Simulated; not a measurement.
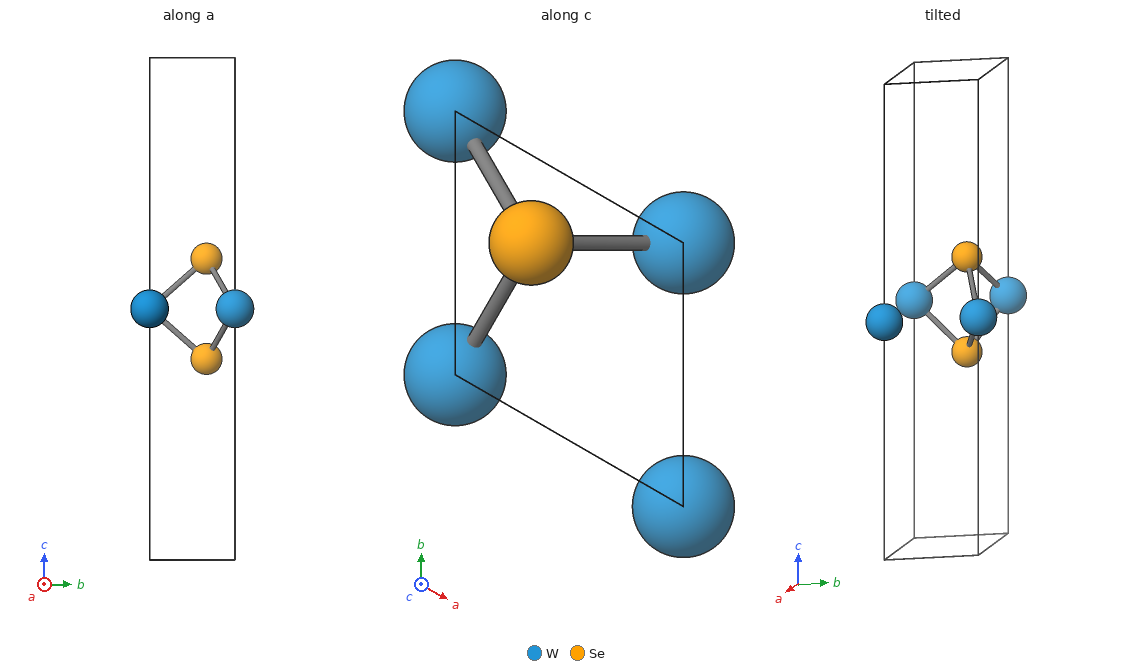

Drawn in the ball-and-stick manner and seen along the a axis, along the c axis and slightly off an axis. The outline marks the simulation cell.

Give a description of the structure.

- The material is WSe2.
- One cell contains 1 W, 2 Se, 3 atoms in all.
- Each W is bonded to six Se in a trigonal prismatic arrangement. About every Se there are three W in a trigonal pyramidal arrangement. Some metal-metal contacts may not be counted.
- The contacts within bonding distance build WSe2 layers parallel to (001).

The initial geometry was a structure listed in the Materials Project. The cell was then strained or its atoms displaced on purpose. It was run through an electronic-structure code as a DFT input.

Cost: the r2SCAN single point behind this (3 atoms in its input) took 12 s on one thread of Intel Xeon 6975P-C (Granite Rapids), with a peak memory of 0.73 GiB. The host was shared, so the time is rough. The program was a development build.
